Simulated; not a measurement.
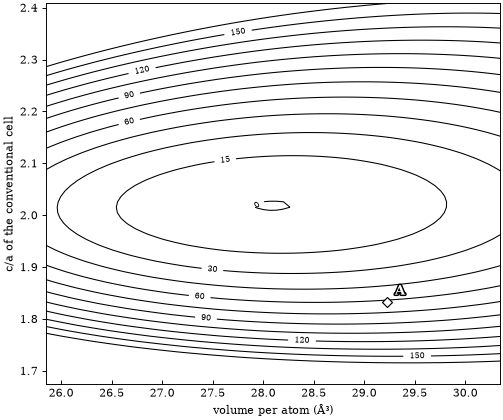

InSb (P4/mmm, No. 123; 2 atoms in the cell). The energy is mapped over volume and the cell's shape. First axis: volume per atom. Second axis: c/a of the conventional cell. Nothing is relaxed (symmetry fixes all fractional coordinates). The grid has 5 × 5 points. Points are written as (first, second). All energies are given in meV/atom relative to the lowest grid point. The calculation used DFT PBEsol, scalar-relativistic, plane waves, PAW. Settings: cutoff 420 eV, k-mesh 16×16×8 in the order of the run's cell vectors, gaussian smearing 0.15 eV, no spin polarisation.

In the figure: contour lines labelled in meV/atom (none above 165), the point A. Between grid points the surface is interpolated.

Q: Is A at rest? If not, where is it pushed?

A: A, at (29.22 Å³, 1.833), is not a stationary point. The computed force is 7.1 meV/atom for each Å³ towards smaller values of volume per atom and 650 meV/atom for each unit towards larger values of c/a of the conventional cell.

PAW datasets: the set soft_1.

The run behind this (2 atoms in its input) needed 5.4 min of wall time on one thread of AMD EPYC 7R43 (Zen 3). The command was `dft run input.yaml --threads 1 --pin off --max-ram 2048MiB --backend cpu --events-out ev --progress --plain --runs-dir out`. The host was shared, and the program was a development build.
